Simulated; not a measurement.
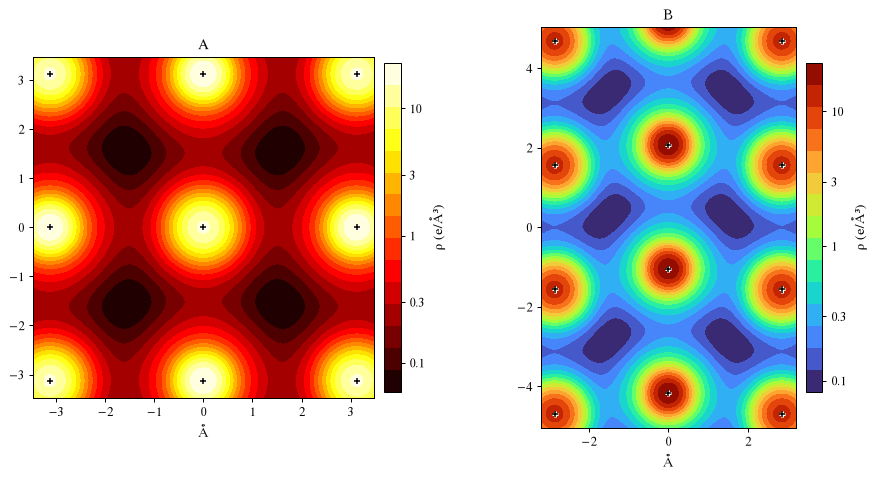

The valence pseudo-density of 2 systems, each on a plane through atoms (crosses mark nuclei in the plane).

These are results of an electronic-structure code, DFT, LDA, PAW with the program's default frozen-core files, scalar-relativistic, not measurements.

System 1: InSb, the (100) plane of the conventional cell. Space group Pmmn; changed on purpose from its base cell (zz strain of +2 %, PAW files); not relaxed (largest force 0.6 eV/Å); computed pressure about 10 GPa in this cell.

```
In Sb
1.0
     5.35700    0.00000    0.00000
     0.00000    5.71200    0.00000
     0.00000    0.00000    3.12426
In Sb
2 2
Direct
  0.00000 0.00000 0.00000
  0.50000 0.50000 0.00000
  0.50000 0.00000 0.83500
  0.00000 0.50000 0.16500
```

System 2: SnSb, the (010) plane of the conventional cell. Space group Fm-3m; computed pressure about −5 GPa in this cell; computed without spin polarisation.

### Match each panel to its system.

Panel A is system 2, SnSb: the plane holds Sn and Sb. Sn–Sb (3.13 Å): ρ at the midpoint is about 0.23 e/Å³. Panel B is system 1, InSb: the plane holds In and Sb. Sb–Sb (3.12 Å): the density is about 0.23 e/Å³ at the midpoint.

Cost: of two timed runs behind this (inputs of 2 to 4 atoms), the shorter took 5.3 s of wall time and the longer 26 s, on one thread of Arm Neoverse V2. Launch command of the longer: `dft run input.yaml --threads 1 --pin off --max-ram 6144MiB --backend cpu --events-out ev --progress --plain --runs-dir out`. The hosts were shared, so the times are rough. The program was a development build.
